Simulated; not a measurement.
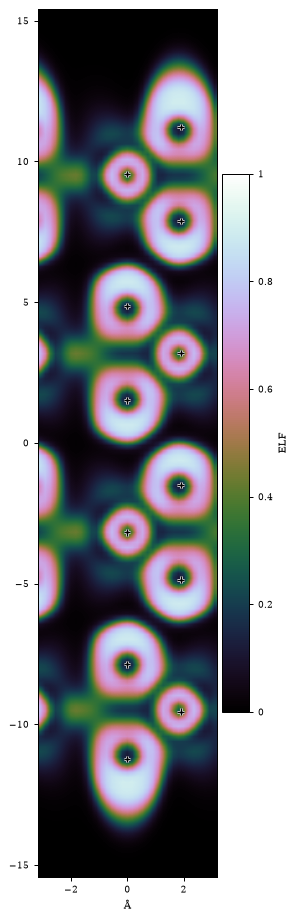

The electron localisation function on a plane through atoms (crosses mark nuclei in the plane).

Method: DFT PBE+D3(BJ), scalar-relativistic, plane waves, PAW.

Candidates:
A. MoSe2 (slab), a = 3.28 Å, b = 3.28 Å, c = 39.45 Å, α = 90.00°, β = 90.00°, γ = 120.00°. Computed without spin polarisation.
B. CoSi2 (slab), a = 7.50 Å, b = 7.50 Å, c = 20.59 Å, α = 90.00°, β = 90.00°, γ = 120.00°. Relaxed with some atoms or directions held in place (force components of up to 0.7 eV/Å remain); computed without spin polarisation.

> Which system is this?

Candidate A: MoSe2 on the (110) plane of the calculation cell, a cut from vacuum to vacuum, which holds Se and Mo. Mo–Se (2.53 Å): the ELF is about 0.50 at the midpoint.

Of two timed runs behind this (PBE+D3(BJ) relaxation), the shorter took 23 s of wall time and the longer 24 s, on 4 to 8 threads of Intel Xeon 6975P-C (Granite Rapids) or Intel Xeon Platinum 8259CL (Skylake/Cascade Lake). Shared hosts; development build.
